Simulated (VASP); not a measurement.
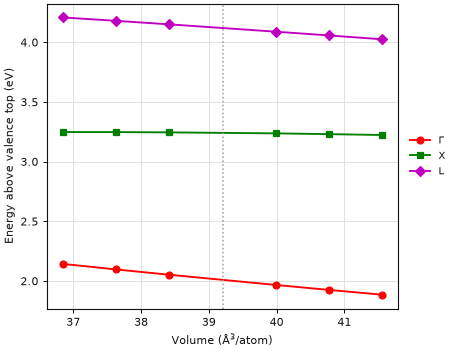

Lowest conduction level at each named k point, counted from the valence-band top at X. One run is left out (dotted line).

System: antifluorite-type Rb$_{2}$S, space group Fm-3m, 3 atoms in the primitive cell. The cell is scaled uniformly. Level of theory: PBE, VASP PAW PBE potentials, release 64 (Rb_sv, S), no spin polarisation, no spin-orbit coupling, 6×6×6 k mesh, 520 eV cutoff; code VASP 6.6.1.

```csv
volume,Γ (eV),X (eV),L (eV),pressure (GPa)
36.85 Å³/atom,2.14,3.25,4.21,1.6
37.63 Å³/atom,2.10,3.25,4.18,1.2
38.42 Å³/atom,2.05,3.24,4.15,0.7
39.99 Å³/atom,1.97,3.24,4.09,0.1
40.77 Å³/atom,1.92,3.23,4.06,−0.2
41.55 Å³/atom,1.88,3.22,4.02,−0.5
```

Question: Fill in the row for 39.20 Å³/atom.

Answer: Fits through the other points against the logarithm of the volume give 2.01 eV at Γ, 3.24 eV at X and 4.12 eV at L (straight lines). The run itself gives 2.01, 3.24 and 4.12 eV, within 0.01 eV of the estimates.

LDA, GGA and most meta-GGA functionals understate gaps. The cell comes from a database of computed structures, and whether it is the stable form of this composition wasn't checked.

Wall-clock times with 3 atoms in the input: PBE equation of state (6 runs), 39 to 62 s each; PBE single point, 49 s. They ran on one MPI rank of Intel Xeon Platinum 8488C (Sapphire Rapids). Launch command: `mpirun -np 1 vasp_std > vasp.out`. This isn't a like-for-like benchmark. The hosts were shared with other jobs.
